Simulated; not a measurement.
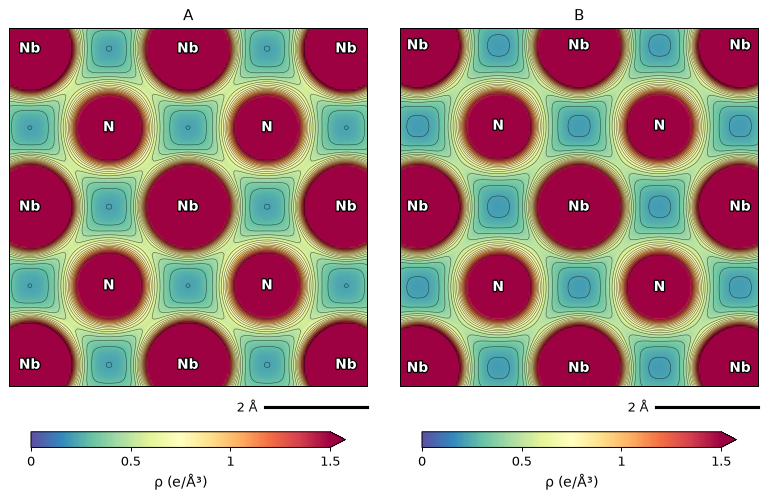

NbN. The valence charge density (pseudo) of two cells that differ in size, on the (011) plane of each (indices in the axes of the calculation cell), at one length scale and on one colour scale; one has 10.6 and the other 11.2 Å³ an atom.

All numbers below come from DFT, PBE, plane-wave PAW, default files, scalar-relativistic, frozen cores.

The larger cell:

```yaml
crystal:
  lattice:
    - [0.00000, 2.23754, 2.23754]
    - [2.23754, 0.00000, 2.23754]
    - [2.23754, 2.23754, 0.00000]
  atoms:
    - { symbol: Nb, position: [0.50000, 0.50000, 0.50000] }
    - { symbol: N, position: [0.00000, 0.00000, 0.00000] }
```

The smaller cell: a = 3.103 Å, b = 3.103 Å, c = 3.103 Å, α = 60.00°, β = 60.00°, γ = 60.00°.

### Which panel shows the smaller cell, and what does the compression change?

Panel A is the smaller cell, by 6 % in volume. From the larger cell to the smaller, Nb–N goes from 2.24 to 2.19 Å, and the density at its midpoint from 0.5 to 0.55 e/Å³; the pressure goes from −10 to 7 GPa.

Time and hardware: of two timed runs behind this (inputs of 2 atoms), the shorter took 32 s of wall time and the longer 37 s, on one thread of Intel Xeon at 2.5 GHz (Skylake/Cascade Lake). The hosts were shared, and the program was a development build.
